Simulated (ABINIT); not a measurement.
# KI (Fm-3m) in ABINIT: equation of state

How stiff is KI in PBEsol, and what volume does it want? The cell is scaled to several volumes.

Program: ABINIT 10.8.3 (patched build). These are calculated values, not measurements. Logs are shortened: lines on timing, memory, paths and dates and some standing lists are left out, and cuts for length are marked. The log counts tension as positive stress, the text compression.

### 1 Starting point

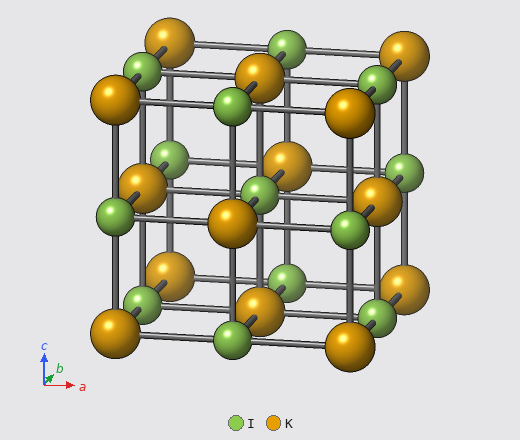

The structure, seen slightly off an axis (iodine green, potassium amber).

### 2 Equation of state, PBEsol

Input file run.abi:

```
ndtset 7
scalecart1 3*0.9795861087
scalecart2 3*0.9864848297
scalecart3 3*0.9932883884
scalecart4 3*1.0000000000
scalecart5 3*1.0066227096
scalecart6 3*1.0131594038
scalecart7 3*1.0196128224

pp_dirpath "./"
pseudos "I.upf, K.upf"

acell 3*1.0
rprim
     0.0000000000     6.6759772099     6.6759772099
     6.6759772099     0.0000000000     6.6759772099
     6.6759772099     6.6759772099     0.0000000000
ntypat 2
znucl 53 19
natom 2
typat 1 2
xred
     0.5000000000     0.5000000000     0.5000000000
     0.0000000000     0.0000000000     0.0000000000

ecut 1006.821291 eV

kptopt 1
ngkpt 7 7 7
nshiftk 1
shiftk 0.0 0.0 0.0

ixc -116133

nband 12
occopt 3
tsmear 0.05 eV

nstep 100
tolvrs 1.0e-10

iomode 3
prtwf 0
prtden 0
prteig 0
prtebands 0
```

Potentials or basis: PseudoDojo NC SR PBEsol v0.4.1 standard.

Started as:

```console
$ mpirun --bind-to none -np 4 abinit run.abi > log 2>&1
```

run.abo:

```text
.Version 10.8.3 of ABINIT
 DATASET    1 : space group Fm -3 m (#225); Bravais cF (face-center cubic)
================================================================================
 Values of the parameters that define the memory need for DATASET  1.
     intxc =       0    ionmov =       0      iscf =       7    lmnmax =       6
     lnmax =       6     mgfft =      54  mpssoang =       3    mqgrid =    3001
     natom =       2  nloc_mem =       1    nspden =       1   nspinor =       1
    nsppol =       1      nsym =      48    n1xccc =    2501    ntypat =       2
    occopt =       3   xclevel =       2
       mpw =        6044          nfft =      157464          nkpt =          20
================================================================================
================================================================================
[... 61 lines left out ...]
 DATASET    7 : space group Fm -3 m (#225); Bravais cF (face-center cubic)
================================================================================
 Values of the parameters that define the memory need for DATASET  7.
     intxc =       0    ionmov =       0      iscf =       7    lmnmax =       6
     lnmax =       6     mgfft =      54  mpssoang =       3    mqgrid =    3001
     natom =       2  nloc_mem =       1    nspden =       1   nspinor =       1
    nsppol =       1      nsym =      48    n1xccc =    2501    ntypat =       2
    occopt =       3   xclevel =       2
       mpw =        6814          nfft =      157464          nkpt =          20
================================================================================
================================================================================

--------------------------------------------------------------------------------
------------- Echo of variables that govern the present computation ------------
--------------------------------------------------------------------------------
 -outvars: echo values of preprocessed input variables --------
            acell      1.0000000000E+00  1.0000000000E+00  1.0000000000E+00 Bohr
              amu      1.26904470E+02  3.90983000E+01
             ecut      3.70000000E+01 Hartree
              ixc     -116133
           jdtset        1    2    3    4    5    6    7
         kptrlatt        7    0    0      0    7    0      0    0    7
          kptrlen1     6.47396730E+01
          kptrlen2     6.51956012E+01
          kptrlen3     6.56452402E+01
          kptrlen4     6.60888026E+01
          kptrlen5     6.65264895E+01
          kptrlen6     6.69584918E+01
          kptrlen7     6.73849905E+01
            natom           2
            nband          12
           ndtset           7
            ngfft          54      54      54
             nkpt          20
            nstep         100
             nsym          48
           ntypat           2
           occopt           3
           prtden           0
        prtebands           0
           prteig           0
            prtwf           0
            rprim1     0.0000000000E+00  6.5396945368E+00  6.5396945368E+00
                       6.5396945368E+00  0.0000000000E+00  6.5396945368E+00
                       6.5396945368E+00  6.5396945368E+00  0.0000000000E+00
            rprim2     0.0000000000E+00  6.5857502410E+00  6.5857502410E+00
                       6.5857502410E+00  0.0000000000E+00  6.5857502410E+00
                       6.5857502410E+00  6.5857502410E+00  0.0000000000E+00
            rprim3     0.0000000000E+00  6.6311706438E+00  6.6311706438E+00
                       6.6311706438E+00  0.0000000000E+00  6.6311706438E+00
                       6.6311706438E+00  6.6311706438E+00  0.0000000000E+00
            rprim4     0.0000000000E+00  6.6759772099E+00  6.6759772099E+00
                       6.6759772099E+00  0.0000000000E+00  6.6759772099E+00
                       6.6759772099E+00  6.6759772099E+00  0.0000000000E+00
            rprim5     0.0000000000E+00  6.7201902683E+00  6.7201902683E+00
                       6.7201902683E+00  0.0000000000E+00  6.7201902683E+00
                       6.7201902683E+00  6.7201902683E+00  0.0000000000E+00
            rprim6     0.0000000000E+00  6.7638290898E+00  6.7638290898E+00
                       6.7638290898E+00  0.0000000000E+00  6.7638290898E+00
                       6.7638290898E+00  6.7638290898E+00  0.0000000000E+00
            rprim7     0.0000000000E+00  6.8069119653E+00  6.8069119653E+00
                       6.8069119653E+00  0.0000000000E+00  6.8069119653E+00
                       6.8069119653E+00  6.8069119653E+00  0.0000000000E+00
          spgroup         225
           tolvrs      1.00000000E-10
           tsmear      1.83746611E-03 Hartree
            typat      1  2
           xangst1     3.4606573128E+00  3.4606573128E+00  3.4606573128E+00
                       0.0000000000E+00  0.0000000000E+00  0.0000000000E+00
           xangst2     3.4850289419E+00  3.4850289419E+00  3.4850289419E+00
                       0.0000000000E+00  0.0000000000E+00  0.0000000000E+00
           xangst3     3.5090643839E+00  3.5090643839E+00  3.5090643839E+00
                       0.0000000000E+00  0.0000000000E+00  0.0000000000E+00
           xangst4     3.5327749976E+00  3.5327749976E+00  3.5327749976E+00
                       0.0000000000E+00  0.0000000000E+00  0.0000000000E+00
           xangst5     3.5561715405E+00  3.5561715405E+00  3.5561715405E+00
                       0.0000000000E+00  0.0000000000E+00  0.0000000000E+00
           xangst6     3.5792642103E+00  3.5792642103E+00  3.5792642103E+00
                       0.0000000000E+00  0.0000000000E+00  0.0000000000E+00
           xangst7     3.6020626862E+00  3.6020626862E+00  3.6020626862E+00
                       0.0000000000E+00  0.0000000000E+00  0.0000000000E+00
            xcart1     6.5396945368E+00  6.5396945368E+00  6.5396945368E+00
                       0.0000000000E+00  0.0000000000E+00  0.0000000000E+00
            xcart2     6.5857502410E+00  6.5857502410E+00  6.5857502410E+00
                       0.0000000000E+00  0.0000000000E+00  0.0000000000E+00
            xcart3     6.6311706438E+00  6.6311706438E+00  6.6311706438E+00
                       0.0000000000E+00  0.0000000000E+00  0.0000000000E+00
            xcart4     6.6759772099E+00  6.6759772099E+00  6.6759772099E+00
                       0.0000000000E+00  0.0000000000E+00  0.0000000000E+00
            xcart5     6.7201902683E+00  6.7201902683E+00  6.7201902683E+00
                       0.0000000000E+00  0.0000000000E+00  0.0000000000E+00
            xcart6     6.7638290898E+00  6.7638290898E+00  6.7638290898E+00
                       0.0000000000E+00  0.0000000000E+00  0.0000000000E+00
            xcart7     6.8069119653E+00  6.8069119653E+00  6.8069119653E+00
                       0.0000000000E+00  0.0000000000E+00  0.0000000000E+00
             xred      5.0000000000E-01  5.0000000000E-01  5.0000000000E-01
                       0.0000000000E+00  0.0000000000E+00  0.0000000000E+00
            znucl       53.00000   19.00000

================================================================================

 chkinp: Checking input parameters for consistency, jdtset=   1.

 chkinp: Checking input parameters for consistency, jdtset=   2.
[... 29 lines left out ...]
 getcut: wavevector=  0.0000  0.0000  0.0000  ngfft=  54  54  54
         ecut(hartree)=     37.000   => boxcut(ratio)=   2.13307

--- Pseudopotential description ------------------------------------------------
- pspini: atom type   1  psp file is ./I.upf
12 -116133 2 -1 1182                          pspcod,pspxc,lmax,lloc,mmax
     nproj     2     2     2

- pspini: atom type   2  psp file is ./K.upf
12 -116133 2 -1 2250                          pspcod,pspxc,lmax,lloc,mmax
     nproj     2     2     2

   4.23478882E+02                                ecore*ucvol(ha*bohr**3)
--------------------------------------------------------------------------------

================================================================================

--- !BeginCycle
iteration_state: {dtset: 1, }
solver: {iscf: 7, nstep: 100, nline: 4, wfoptalg: 0, }
tolerances: {tolvrs: 1.00E-10, }
...
[... 988 lines left out ...]
-Cartesian components of stress tensor (GPa)         [Pressure= -8.3081E-01 GPa]
- sigma(1 1)=  8.30806184E-01  sigma(3 2)=  0.00000000E+00
- sigma(2 2)=  8.30806184E-01  sigma(3 1)=  0.00000000E+00
- sigma(3 3)=  8.30806184E-01  sigma(2 1)=  0.00000000E+00

== END DATASET(S) ==============================================================
================================================================================

 -outvars: echo values of variables after computation  --------
            acell      1.0000000000E+00  1.0000000000E+00  1.0000000000E+00 Bohr
           etotal1    -4.3056016908E+01
           etotal2    -4.3056153312E+01
           etotal3    -4.3056178725E+01
           etotal4    -4.3056105951E+01
           etotal5    -4.3055946401E+01
           etotal6    -4.3055710090E+01
           etotal7    -4.3055405993E+01
            fcart1    -0.0000000000E+00 -0.0000000000E+00 -0.0000000000E+00
                      -0.0000000000E+00 -0.0000000000E+00 -0.0000000000E+00
            fcart2    -0.0000000000E+00 -0.0000000000E+00 -0.0000000000E+00
                      -0.0000000000E+00 -0.0000000000E+00 -0.0000000000E+00
            fcart3    -0.0000000000E+00 -0.0000000000E+00 -0.0000000000E+00
                      -0.0000000000E+00 -0.0000000000E+00 -0.0000000000E+00
            fcart4    -0.0000000000E+00 -0.0000000000E+00 -0.0000000000E+00
                      -0.0000000000E+00 -0.0000000000E+00 -0.0000000000E+00
            fcart5    -0.0000000000E+00 -0.0000000000E+00 -0.0000000000E+00
                      -0.0000000000E+00 -0.0000000000E+00 -0.0000000000E+00
[... 38 lines left out ...]
                       0.0000000000E+00  0.0000000000E+00  0.0000000000E+00
           xangst1     3.4606573128E+00  3.4606573128E+00  3.4606573128E+00
                       0.0000000000E+00  0.0000000000E+00  0.0000000000E+00
           xangst2     3.4850289419E+00  3.4850289419E+00  3.4850289419E+00
                       0.0000000000E+00  0.0000000000E+00  0.0000000000E+00
           xangst3     3.5090643839E+00  3.5090643839E+00  3.5090643839E+00
                       0.0000000000E+00  0.0000000000E+00  0.0000000000E+00
           xangst4     3.5327749976E+00  3.5327749976E+00  3.5327749976E+00
                       0.0000000000E+00  0.0000000000E+00  0.0000000000E+00
           xangst5     3.5561715405E+00  3.5561715405E+00  3.5561715405E+00
                       0.0000000000E+00  0.0000000000E+00  0.0000000000E+00
           xangst6     3.5792642103E+00  3.5792642103E+00  3.5792642103E+00
                       0.0000000000E+00  0.0000000000E+00  0.0000000000E+00
           xangst7     3.6020626862E+00  3.6020626862E+00  3.6020626862E+00
                       0.0000000000E+00  0.0000000000E+00  0.0000000000E+00
             xred      5.0000000000E-01  5.0000000000E-01  5.0000000000E-01
                       0.0000000000E+00  0.0000000000E+00  0.0000000000E+00
 Calculation completed.
```

It took 88 s on 4 MPI ranks of Arm Neoverse V2, shared host; peak memory 0.56 GiB.

What came out:

| Item | Value |
| --- | --- |
| Equilibrium volume | 42.98 Å³/atom |
| Bulk modulus | 12.2 GPa |
| Pressure derivative of the bulk modulus | 5.0 |

Energy against volume, from the lowest point:
```
volume (Å³/atom)  energy (meV/atom)
          41.445               2.20
          42.327               0.35
          43.209               0.00
          44.091               0.99
          44.973               3.16
          45.854               6.38
          46.736              10.51
```

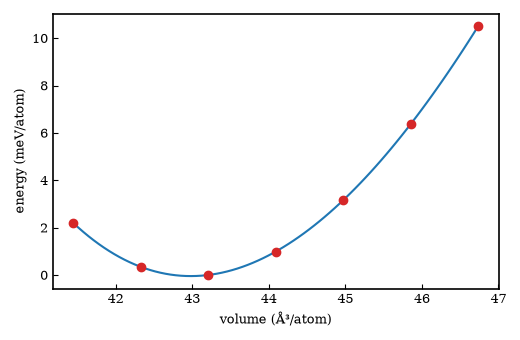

E(V) and its fit.

Caveat: pressures at fixed basis lie under the slope of the energies. Zero-point motion and thermal expansion aren't in these numbers.
